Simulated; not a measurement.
System: ZnS, space group F-43m (No. 216).

Structure:
```yaml
crystal:
  lattice:
    - [-2.72156, -2.72156, 0.00000]
    - [2.72156, -2.72156, 0.00000]
    - [0.00000, 0.00000, 10.88626]
  atoms:
    - { symbol: Zn, position: [0.00000, 0.00000, 0.93750] }
    - { symbol: Zn, position: [0.50000, 0.50000, 0.18750] }
    - { symbol: Zn, position: [0.00000, 0.00000, 0.43750] }
    - { symbol: Zn, position: [0.50000, 0.50000, 0.68750] }
    - { symbol: S, position: [0.50000, 0.00000, 0.31250] }
    - { symbol: S, position: [0.00000, 0.50000, 0.56250] }
    - { symbol: S, position: [0.50000, 0.00000, 0.81250] }
    - { symbol: S, position: [0.00000, 0.50000, 0.06250] }
```

Computed with an electronic-structure code: rigid slide of a crystal across a plane by tilting cell vector c, one fault a cell, unrelaxed, by plane-wave density functional theory with PAW datasets, free energies less that of the undisturbed cell; scalar-relativistic. Level: PBE, no spin polarisation.

| setting | value |
| --- | --- |
| wave cutoff | 420 eV |
| k mesh | 7×7×3 |
| occupations | Gaussian |
| smearing width | 0.05 eV |
| k shift | (0, 0, 0) (mesh steps) |
| start | relaxed |
| height of the cut | 0 (fraction of cell vector c) |
| slip vector | (0, 1) (multiples of cell vectors a and b) |

The points at slip 0.6, 0.7, 0.8 and 0.9 follow from computed ones by symmetry.

Describe the result: the fault energy against slip. The slip takes the values 0.0, 0.1, 0.2, 0.3, 0.4, 0.5, 0.6, 0.7, 0.8, 0.9.

The highest fault energy among the points, the barrier to rigid slip along this vector, is 17500 mJ/m² at slip 0.5; no local minimum, hence no metastable fault, shows among the points. The spacing at cut is 1.36 Å.

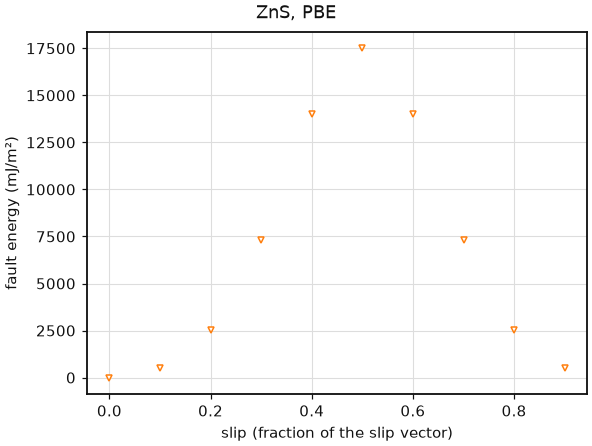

Caveats: atoms far too close at some points of the scan; odd k mesh can miss points on the zone edge.

Run times: 6 of the runs behind this (PBE single point; inputs of 8 atoms) took 5.9 to 17 s of wall time each (median 15 s), on 2 threads of Arm Neoverse V2. Launch command: `dft run input.yaml --threads 2 --pin off --max-ram 5120MiB --backend cpu --events-out ev --progress --plain --runs-dir out`. The hosts were shared, so the times are rough. The program was a development build.
